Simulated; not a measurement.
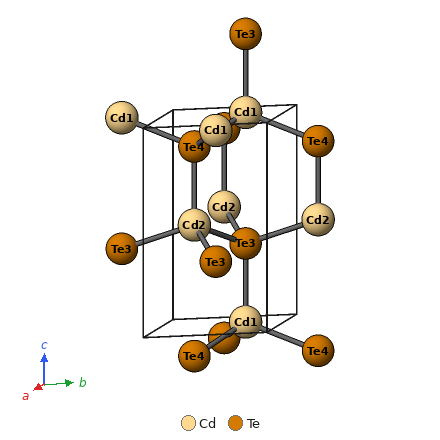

The system is CdTe (P6_3mc, No. 186; 4 atoms in the cell); the picture shows the reference structure. 
- The energy is mapped over the lattice constants a and c of the conventional cell.
- First axis: lattice constant a (and b). Second axis: lattice constant c.
- Nothing is relaxed (fractional coordinates fixed).
- The scan uses a 5 × 5 grid.
- All energies are given in meV/atom relative to the lowest grid point.
- Theory: DFT PBEsol, scalar-relativistic, plane waves, PAW. Settings: cutoff 420 eV, k-mesh 9×9×4 in the order of the run's cell vectors, gaussian smearing 0.05 eV, no spin polarisation.

Its coordinates:

```
CELL_PARAMETERS angstrom
4.58473 0.00000 0.00000
-2.29236 3.97049 0.00000
0.00000 0.00000 7.51932
ATOMIC_POSITIONS crystal
Cd 0.33333 0.66667 0.00028
Cd 0.66667 0.33333 0.50028
Te 0.33333 0.66667 0.37472
Te 0.66667 0.33333 0.87472
```

Range: lattice constant a (and b) from 4.356 to 4.814 Å; lattice constant c from 6.92 to 8.12 Å.

Predict the map.

Answer. The lowest grid point is at lattice constant a (and b) = 4.585 Å, lattice constant c = 7.52 Å. It is the only kind of minimum in the scanned range. The highest grid point, lattice constant a (and b) = 4.356 Å, lattice constant c = 6.92 Å, lies 188 meV/atom above the lowest. Round the minimum the valley is somewhat tilted: raising lattice constant a (and b) shifts the best value of lattice constant c downwards (coupling k₁₂/√(k₁₁k₂₂) about 0.2).

```csv
"lattice constant c ↓, lattice constant a (and b) →",4.356,4.470,4.585,4.699,4.814
8.12,86,50,48,73,118
7.82,66,22,14,33,74
7.52,67,15,0,13,49
7.22,102,41,18,25,54
6.92,188,117,85,85,107
```

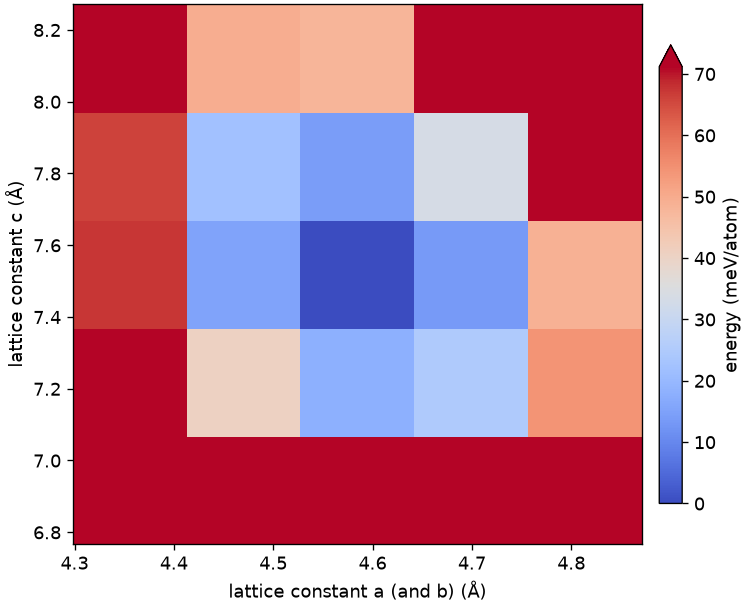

The picture shows one coloured cell a grid point, one colour for all values above the top of the scale.

The whole map (25 points run) took 17 min on 1 thread of Arm Neoverse N1 (shared host).

PAW datasets: the set soft_1.
